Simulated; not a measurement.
**Geometry relaxation, with input and output: Mg₄H₂O₅ (part 3 of 3)**

Mg₄H₂O₅ (slab, 11 atoms in the cell); DFT PBE, scalar-relativistic, plane waves, PAW, no spin polarisation; cutoff 420 eV, 9×9×1 k-mesh, Gaussian smearing of 0.05 eV. The structure derives from an entry of the Crystallography Open Database. The input holds or restrains some coordinates.

Trajectory as extended XYZ, continued:
```
11
Lattice="3.0078 0.0000 0.0000 0.0000 3.0078 0.0000 0.0000 0.0000 25.7606" Properties=species:S:1:pos:R:3:forces:R:3 step=13 energy=-10575.09929
Mg    1.5039    1.5039    8.5000   -0.0004  -0.0011   0.4375
O     0.0000    0.0000    8.5000   -0.0007  -0.0018  -0.4376
Mg    0.0000    0.0000   10.6269   -0.0124  -0.0320  -0.0381
O     1.5039    1.5039   10.6269   -0.0156  -0.0404  -0.0071
Mg    1.4956    1.4829   12.7523    0.0044   0.0015  -0.0063
O    -0.0081   -0.0209   12.7446    0.0038   0.0014   0.0049
Mg   -0.0136   -0.0378   14.8462    0.0066  -0.0078  -0.0107
O     1.4905    1.4643   14.8919    0.0042   0.0017   0.0168
O     1.9109    1.9957   18.2661   -0.2562  -0.0518   0.0472
H     0.9774    2.0658   18.5734    0.2718   0.0062  -0.0052
H     1.9506    1.0908   17.8906   -0.0059   0.1234  -0.0013
11
Lattice="3.0078 0.0000 0.0000 0.0000 3.0078 0.0000 0.0000 0.0000 25.7606" Properties=species:S:1:pos:R:3:forces:R:3 step=15 energy=-10575.12850
Mg    1.5039    1.5039    8.5000    0.0000  -0.0009   0.4373
O     0.0000    0.0000    8.5000    0.0000  -0.0014  -0.4377
Mg    0.0000    0.0000   10.6269    0.0007  -0.0244   0.0002
O     1.5039    1.5039   10.6269    0.0009  -0.0308   0.0386
Mg    1.5043    1.4876   12.7646    0.0005   0.0024  -0.0182
O     0.0005   -0.0161   12.7558   -0.0007   0.0023   0.0250
Mg    0.0004   -0.0296   14.8710   -0.0005   0.0070  -0.0273
O     1.5052    1.4745   14.9157   -0.0070  -0.0035   0.0030
O     1.9583    2.3474   18.2578    0.0012   0.0068   0.0169
H     1.0626    2.4201   18.6458    0.0015  -0.0150  -0.0354
H     1.9515    1.4615   17.8402    0.0033   0.0575  -0.0024
11
Lattice="3.0078 0.0000 0.0000 0.0000 3.0078 0.0000 0.0000 0.0000 25.7606" Properties=species:S:1:pos:R:3:forces:R:3 step=17 energy=-10575.13996
Mg    1.5039    1.5039    8.5000    0.0000  -0.0003   0.4371
O     0.0000    0.0000    8.5000    0.0000  -0.0004  -0.4375
Mg    0.0000    0.0000   10.6269   -0.0008  -0.0078   0.0087
O     1.5039    1.5039   10.6269   -0.0011  -0.0097   0.0363
Mg    1.5035    1.4987   12.7638   -0.0023   0.0011   0.0125
O    -0.0006   -0.0050   12.7579   -0.0010  -0.0013  -0.0203
Mg   -0.0022   -0.0095   14.8699   -0.0029   0.0100   0.0126
O     1.5021    1.4938   14.9162   -0.0021   0.0050  -0.0121
O     2.0005    2.6373   18.1418   -0.1199  -0.2029  -0.0188
H     1.1007    2.7054   18.5306    0.1430  -0.0183  -0.1027
H     1.9958    1.7463   17.7219   -0.0130   0.2216   0.0848
11
Lattice="3.0078 0.0000 0.0000 0.0000 3.0078 0.0000 0.0000 0.0000 25.7606" Properties=species:S:1:pos:R:3:forces:R:3 step=19 energy=-10575.14950
Mg    1.5039    1.5039    8.5000   -0.0002   0.0006   0.4373
O     0.0000    0.0000    8.5000   -0.0003   0.0009  -0.4376
Mg    0.0000    0.0000   10.6269   -0.0060   0.0158  -0.0034
O     1.5039    1.5039   10.6269   -0.0077   0.0199   0.0304
Mg    1.5001    1.5144   12.7623   -0.0038  -0.0005  -0.0053
O    -0.0041    0.0104   12.7546   -0.0009  -0.0012   0.0127
Mg   -0.0090    0.0200   14.8677   -0.0084   0.0063   0.0168
O     1.4948    1.5237   14.9124   -0.0011  -0.0128  -0.0038
O     2.1380    2.7628   17.9647   -0.1025  -0.0368  -0.0107
H     1.2276    2.8853   18.3160    0.1775  -0.0930  -0.0965
H     2.1025    1.8824   17.5307   -0.0469   0.1005   0.0602
11
Lattice="3.0078 0.0000 0.0000 0.0000 3.0078 0.0000 0.0000 0.0000 25.7606" Properties=species:S:1:pos:R:3:forces:R:3 step=22 energy=-10575.19394
Mg    1.5039    1.5039    8.5000   -0.0009   0.0007   0.4372
O     0.0000    0.0000    8.5000   -0.0014   0.0012  -0.4376
Mg    0.0000    0.0000   10.6269   -0.0255   0.0212  -0.0028
O     1.5039    1.5039   10.6269   -0.0321   0.0265   0.0256
Mg    1.4871    1.5181   12.7609   -0.0004  -0.0050  -0.0010
O    -0.0168    0.0138   12.7548    0.0001  -0.0053   0.0083
Mg   -0.0330    0.0273   14.8697    0.0053   0.0191   0.0292
O     1.4705    1.5275   14.9083    0.0030  -0.0294   0.0033
O     2.5088    2.7136   17.5335   -0.1115   0.2660   0.1303
H     1.6007    2.9101   17.8658    0.2889  -0.1691  -0.1781
H     2.4037    1.8528   17.0803   -0.1264  -0.1252  -0.0141
11
Lattice="3.0078 0.0000 0.0000 0.0000 3.0078 0.0000 0.0000 0.0000 25.7606" Properties=species:S:1:pos:R:3:forces:R:3 step=24 energy=-10575.21112
Mg    1.5039    1.5039    8.5000   -0.0004  -0.0002   0.4372
O     0.0000    0.0000    8.5000   -0.0007  -0.0003  -0.4375
Mg    0.0000    0.0000   10.6269   -0.0124  -0.0045  -0.0037
O     1.5039    1.5039   10.6269   -0.0155  -0.0058   0.0192
Mg    1.4956    1.5012   12.7591    0.0042   0.0001   0.0024
O    -0.0081   -0.0031   12.7541    0.0025  -0.0019  -0.0045
Mg   -0.0138    0.0031   14.8679    0.0230   0.0403  -0.0896
O     1.4877    1.4922   14.9029    0.0080   0.0261  -0.0016
O     2.7766    2.7058   17.2712    0.0169   0.0462   0.0532
H     1.8760    2.9201   17.5933    0.0012  -0.0657  -0.0455
H     2.6447    1.8233   16.8566   -0.0278  -0.0340   0.0707
11
Lattice="3.0078 0.0000 0.0000 0.0000 3.0078 0.0000 0.0000 0.0000 25.7606" Properties=species:S:1:pos:R:3:forces:R:3 step=26 energy=-10575.22109
Mg    1.5039    1.5039    8.5000    0.0002   0.0000   0.4374
O     0.0000    0.0000    8.5000    0.0002   0.0001  -0.4376
Mg    0.0000    0.0000   10.6269    0.0045   0.0015  -0.0307
O     1.5039    1.5039   10.6269    0.0056   0.0016  -0.0042
Mg    1.5069    1.5052   12.7529   -0.0026   0.0024  -0.0034
O     0.0030    0.0005   12.7463   -0.0062   0.0038   0.0024
Mg    0.0060    0.0125   14.8514   -0.0311  -0.0292   0.0296
O     1.5059    1.5030   14.8919   -0.0276  -0.0035   0.0115
O     2.8184    2.6999   17.3491   -0.1194  -0.2790  -0.0484
H     1.8921    2.8407   17.6430    0.0544   0.0432  -0.0114
H     2.7736    1.7764   16.9991    0.1220   0.2591   0.0547
11
Lattice="3.0078 0.0000 0.0000 0.0000 3.0078 0.0000 0.0000 0.0000 25.7606" Properties=species:S:1:pos:R:3:forces:R:3 step=28 energy=-10575.23488
Mg    1.5039    1.5039    8.5000   -0.0003   0.0002   0.4373
O     0.0000    0.0000    8.5000   -0.0005   0.0003  -0.4376
Mg    0.0000    0.0000   10.6269   -0.0092   0.0057  -0.0186
O     1.5039    1.5039   10.6269   -0.0118   0.0068   0.0105
Mg    1.4981    1.5080   12.7568   -0.0027   0.0014   0.0003
O    -0.0062    0.0032   12.7499   -0.0005   0.0038   0.0033
Mg   -0.0086    0.0173   14.8582   -0.0197  -0.0373   0.0185
O     1.4890    1.5084   14.9013    0.0177  -0.0114  -0.0137
O     3.0250    2.7200   17.3227   -0.3562  -0.5764  -0.1062
H     2.0788    2.7782   17.5930    0.2124   0.1164   0.0148
H     3.0865    1.7734   17.0217    0.1666   0.4918   0.0934
11
Lattice="3.0078 0.0000 0.0000 0.0000 3.0078 0.0000 0.0000 0.0000 25.7606" Properties=species:S:1:pos:R:3:forces:R:3 step=30 energy=-10575.25589
Mg    1.5039    1.5039    8.5000   -0.0004   0.0002   0.4374
O     0.0000    0.0000    8.5000   -0.0006   0.0003  -0.4376
Mg    0.0000    0.0000   10.6269   -0.0113   0.0055  -0.0226
O     1.5039    1.5039   10.6269   -0.0144   0.0067   0.0031
Mg    1.4966    1.5078   12.7548   -0.0010  -0.0024   0.0014
O    -0.0076    0.0034   12.7487    0.0034  -0.0023   0.0004
Mg   -0.0134    0.0124   14.8566    0.0004   0.0156  -0.0093
O     1.4917    1.5062   14.8959    0.0047  -0.0111   0.0064
O     3.2604    2.7297   17.2400   -0.3911  -0.2036   0.1579
H     2.3428    2.6740   17.5999    0.3682   0.0631  -0.1131
H     3.4565    1.8155   16.9173    0.0400   0.1286  -0.0237
11
Lattice="3.0078 0.0000 0.0000 0.0000 3.0078 0.0000 0.0000 0.0000 25.7606" Properties=species:S:1:pos:R:3:forces:R:3 step=32 energy=-10575.27105
Mg    1.5039    1.5039    8.5000   -0.0003   0.0001   0.4373
O     0.0000    0.0000    8.5000   -0.0004   0.0001  -0.4375
Mg    0.0000    0.0000   10.6269   -0.0074   0.0027  -0.0095
O     1.5039    1.5039   10.6269   -0.0091   0.0032   0.0083
Mg    1.4989    1.5059   12.7562   -0.0048  -0.0004   0.0047
O    -0.0044    0.0016   12.7522   -0.0089  -0.0037  -0.0099
Mg   -0.0155    0.0122   14.8652    0.0188   0.0089   0.0365
O     1.4941    1.5003   14.8953    0.0569  -0.0137   0.0099
O     3.4825    2.6720   17.1879   -0.0223  -0.0402  -0.0192
H     2.6245    2.4601   17.6029    0.0911  -0.0306   0.0457
H     3.8110    1.8369   16.7591   -0.1153   0.0743  -0.0660
11
Lattice="3.0078 0.0000 0.0000 0.0000 3.0078 0.0000 0.0000 0.0000 25.7606" Properties=species:S:1:pos:R:3:forces:R:3 step=34 energy=-10575.27357 accepted=F
Mg    1.5039    1.5039    8.5000    0.0000   0.0001   0.4370
O     0.0000    0.0000    8.5000   -0.0001   0.0002  -0.4373
Mg    0.0000    0.0000   10.6269   -0.0003   0.0023   0.0286
O     1.5039    1.5039   10.6269   -0.0017   0.0053  -0.0168
Mg    1.5051    1.5029   12.7497   -0.0366   0.0587   0.1791
O    -0.0014    0.0038   12.7615   -0.0003  -0.0026  -0.0829
Mg   -0.0297    0.0477   14.8997    0.0405  -0.1326  -0.2071
O     1.5100    1.5052   14.8996   -0.0613   0.0172   0.0368
O     3.4865    2.6167   17.0513    0.0666   0.0890   0.3108
H     2.8271    2.1684   17.6038   -0.0882  -0.0116  -0.0542
H     3.9678    1.8934   16.5486    0.0813  -0.0248  -0.1942
11
Lattice="3.0078 0.0000 0.0000 0.0000 3.0078 0.0000 0.0000 0.0000 25.7606" Properties=species:S:1:pos:R:3:forces:R:3 step=36 energy=-10575.28773
Mg    1.5039    1.5039    8.5000   -0.0002   0.0001   0.4371
O     0.0000    0.0000    8.5000   -0.0003   0.0002  -0.4375
Mg    0.0000    0.0000   10.6269   -0.0047   0.0038   0.0099
O     1.5039    1.5039   10.6269   -0.0060   0.0051   0.0184
Mg    1.5009    1.5062   12.7588   -0.0053   0.0126   0.0178
O    -0.0033    0.0029   12.7576    0.0083  -0.0062   0.0074
Mg   -0.0170    0.0241   14.8866   -0.0010  -0.0044  -0.0112
O     1.5111    1.4967   14.8997   -0.0053   0.0193  -0.0510
O     3.5378    2.6207   17.0862    0.1082   0.1000  -0.0708
H     2.8274    2.1827   17.5781   -0.1031  -0.0930   0.0555
H     3.9841    1.9095   16.5303    0.0078  -0.0366   0.0245
11
Lattice="3.0078 0.0000 0.0000 0.0000 3.0078 0.0000 0.0000 0.0000 25.7606" Properties=species:S:1:pos:R:3:forces:R:3 step=38 energy=-10575.28883
Mg    1.5039    1.5039    8.5000    0.0000   0.0000   0.4372
O     0.0000    0.0000    8.5000    0.0000   0.0001  -0.4374
Mg    0.0000    0.0000   10.6269   -0.0003   0.0013  -0.0035
O     1.5039    1.5039   10.6269    0.0001   0.0011   0.0026
Mg    1.5033    1.5052   12.7546   -0.0011   0.0016   0.0002
O     0.0003    0.0004   12.7535    0.0012  -0.0024  -0.0006
Mg   -0.0123    0.0179   14.8764    0.0001  -0.0041  -0.0002
O     1.5164    1.4920   14.8861   -0.0010  -0.0010  -0.0036
O     3.5428    2.5970   17.0735    0.0071   0.0169   0.0015
H     2.8385    2.1387   17.5616    0.0040  -0.0124  -0.0043
H     4.0013    1.8947   16.5143   -0.0102  -0.0011   0.0083
```

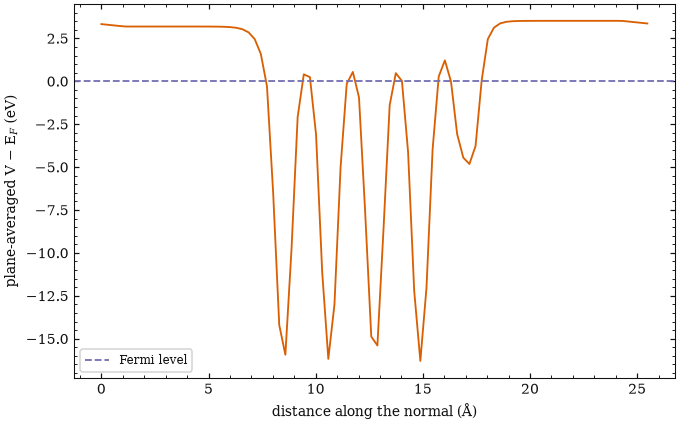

**Figure 1.** Plane average of the electrostatic potential energy of an electron across the cell, from the Fermi level. The vacuum level lies 3.52 eV above the Fermi level on the upper side and 3.19 eV on the lower.

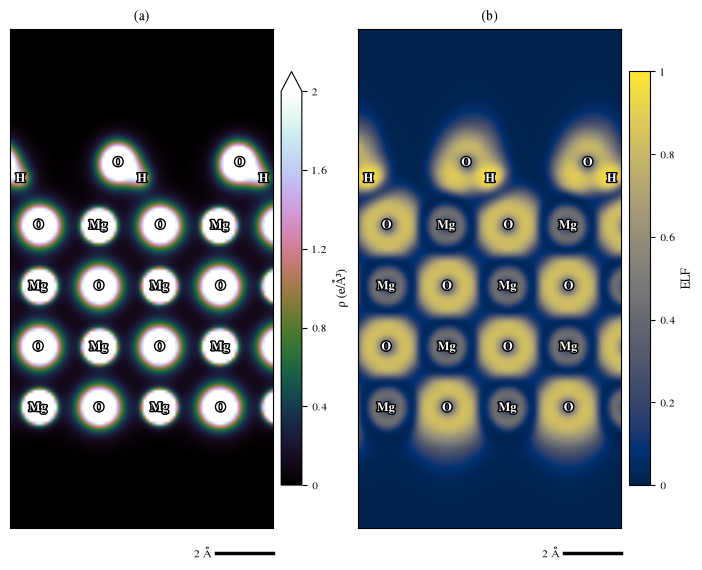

**Figure 2.** (a) valence electron density; (b) ELF on the (110) plane of the calculation cell, a cut from vacuum to vacuum. Atoms in the plane: Mg, O and H. Mg–O (2.09 Å): ρ at the midpoint is about 0.35 e/Å³; the ELF is about 0.35 at the midpoint. Mg–O (2.13 Å): ρ is about 0.32 e/Å³ halfway; the ELF is about 0.35 at the midpoint (ionic bonding with no shared pair). The density dies away to nearly zero in the vacuum. In a PAW calculation such maps are meaningful between the atoms, not at the nuclei.

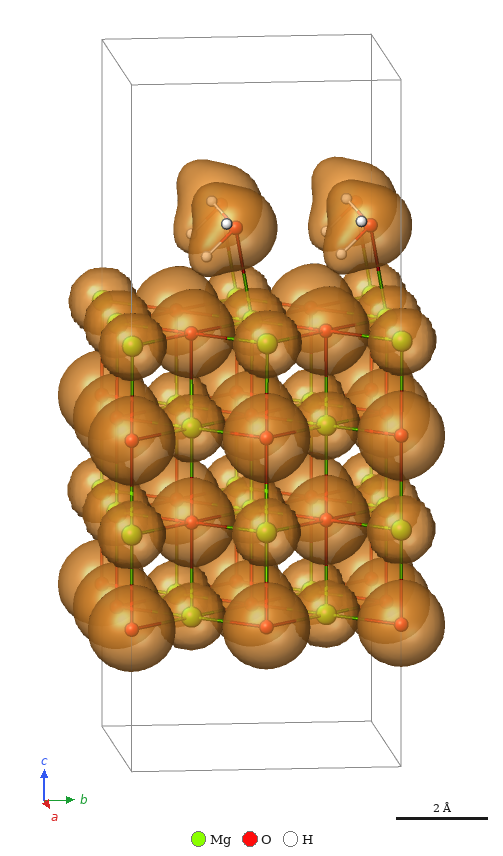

**Figure 3.** Isosurface of the valence charge density (pseudo) at 0.4 e/Å³ (orange), seen at an oblique angle. Sticks mark near contacts. At this value the density breaks into separate islands; it holds about 85 % of the electrons treated as valence (semicore included). It is pinched off along the Mg–O (2.09 Å), Mg–O (2.13 Å) and Mg–O (2.30 Å) contacts. On the grid the lowest density along these lines, outside the cores, is 2.2 e/Å³ (O–H, 0.97 Å), 0.29 e/Å³ (Mg–O, 2.09 Å), 0.27 e/Å³ (Mg–O, 2.13 Å) and 0.16 e/Å³ (Mg–O, 2.30 Å).

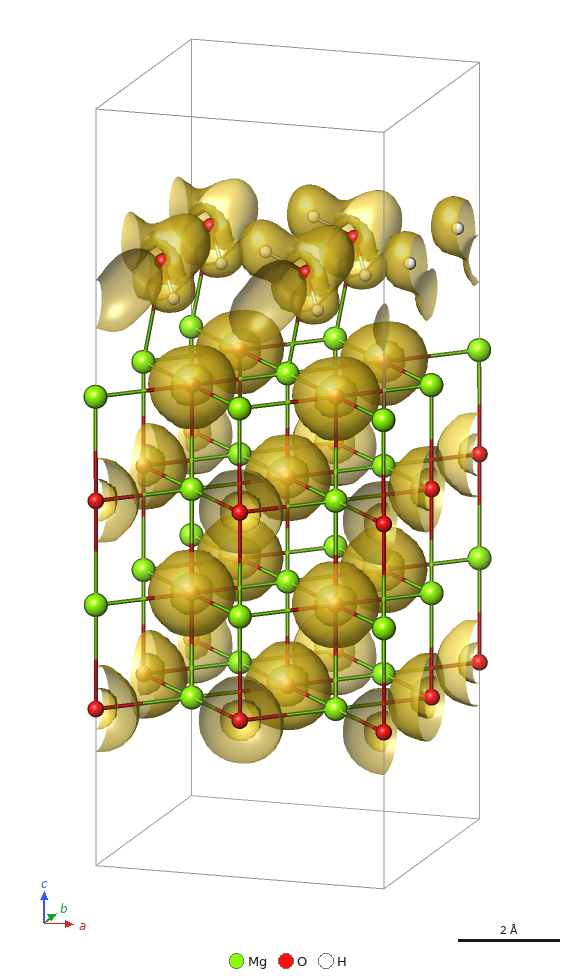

**Figure 4.** Isosurface of the ELF at 0.75 (yellow), seen slightly off an axis. Core shells and regions of very low density are left out. Sticks mark near contacts. Counts are for one cell; the picture repeats the cell along the surface. Profiles from the grid: O–H (0.97 Å): the ELF climbs to about 1 towards the hydrogen, as it does in any bond to H (a covalent bond by its length). Mg–O (2.09 Å): the ELF is about 0.35 at the midpoint.

The run was set up as follows.

Input:
```yaml
crystal:
  lattice:
    - [3.0078233108, 0.0, 0.0]
    - [0.0, 3.0078233108, 0.0]
    - [0.0, 0.0, 25.760556779]
  atoms:
    - { symbol: Mg, position: [0.5, 0.5, 0.3299618123] }
    - { symbol: O, position: [0.0, 0.0, 0.3299618123] }
    - { symbol: Mg, position: [0.0, 0.0, 0.4125241683] }
    - { symbol: O, position: [0.5, 0.5, 0.4125241683] }
    - { symbol: Mg, position: [0.5, 0.5, 0.4952935658] }
    - { symbol: O, position: [0.0, 0.0, 0.4949206501] }
    - { symbol: Mg, position: [0.0, 0.0, 0.5767466696] }
    - { symbol: O, position: [0.5, 0.5, 0.5786322709] }
    - { symbol: O, position: [0.5, 0.5, 0.6399663489] }
    - { symbol: H, position: [0.2087505127, 0.5374326684, 0.6547175829] }
    - { symbol: H, position: [0.6072218145, 0.2266303766, 0.6547175829] }
basis:
  ecutwfc: 420
kpoints:
  mp_grid: { grid: [9, 9, 1] }
hamiltonian:
  xc: pbe
scf:
  occupations: { method: gaussian, width: 0.05 }
output:
  forces: true
  eigenvalues: true
  write_density: true
  write_potential: true
  elf: true
  volumetric_format: npy
relax:
  adjacent_minimum: "off"
  f_tol: 0.03
  max_steps: 70
  constraints: [{ sites: [0, 1, 2, 3] }]
efield:
  axis: 3
  dipole_correction: true
```

Launch command:
```bash
dft run input.yaml --threads 4 --pin off --max-ram 10240MiB --backend cpu --events-out ev --progress --plain --runs-dir out
```

Results in brief:

- outcome: converged under the restraints of the input
- electrons treated: 72
- free energy: −10575.2888 eV
- vacuum level above the Fermi level, top face: 3.52 eV
- vacuum level above the Fermi level, bottom face: 3.19 eV
- Fermi energy: 1.385 eV
- gap on the k-point mesh: 3.37 eV
- final volume: 233.06 Å³
- vacuum level above the Fermi level (upper face): 3.52 eV
- largest force (length of the vector) at the end, held atoms and coordinates included: 0.437 eV/Å
- hardware: 4 threads of Intel Xeon (Sapphire Rapids), 64 GiB of memory available, shared host
- wall time: 6.3 min (CPU time 24 min)
- peak memory: 0.79 GiB

The program warns: the exchange-correlation potential is rough where the density is thin.
